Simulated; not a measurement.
Consider BN.

Input file:

```
crystal:
  lattice:
    - [0.0, 1.8075, 1.789425]
    - [1.8075, 0.0, 1.789425]
    - [1.8075, 1.8075, 0.0]
  atoms:
    - { symbol: B, position: [0.0, 0.0, 0.0] }
    - { symbol: "N", position: [0.75, 0.75, 0.75] }
kpoints:
  mp_grid: { grid: [13, 13, 13] }
scf:
  occupations: { method: fermi_dirac, width: 0.03 }
hamiltonian:
  xc: pbesol
  pseudopotentials: { kind: paw }
output:
  forces: true
  stress: true
  eigenvalues: true
  efg: { contact_densities: true }
  write_density: true
  write_potential: true
  elf: true
  volumetric_format: npy
```

Launched as:

```sh
dft run input.yaml --threads 1 --pin off --max-ram 3072MiB --backend cpu --events-out ev --progress --plain --runs-dir out
```

Below, planes, directions and counts refer to the conventional cell (a = 2.56 Å, b = 2.56 Å, c = 3.58 Å, α = 90.00°, β = 90.00°, γ = 90.00°).

Space group I-4m2; changed on purpose from its base cell (zz strain of -1 %, PAW files).

Computed with DFT, PBEsol, PAW with the program's default frozen-core files, scalar-relativistic.

What will maps of the valence pseudo-density and electron localisation function show?

B–N (1.56 Å): ρ at the midpoint is about 1.4 e/Å³; the ELF peaks at about 0.95 between the atoms; a polar covalent bond.

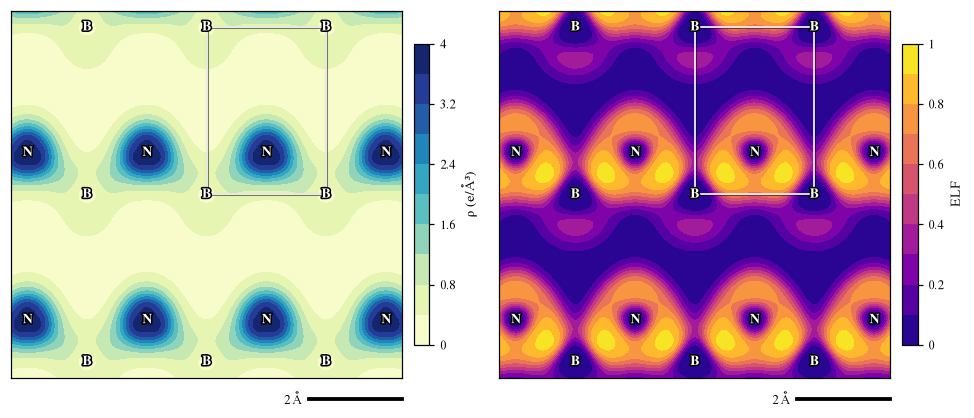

Computed valence pseudo-density and electron localisation function on the (010) plane of the conventional cell, in this order. 

In a PAW calculation such maps are meaningful between the atoms, not at the nuclei.

Cost: the run behind this (2 atoms in its input) needed 2 s on one thread of Intel Xeon 6975P-C (Granite Rapids), with a peak memory of 0.35 GiB. The host was shared, so the time is rough. The program was a development build.
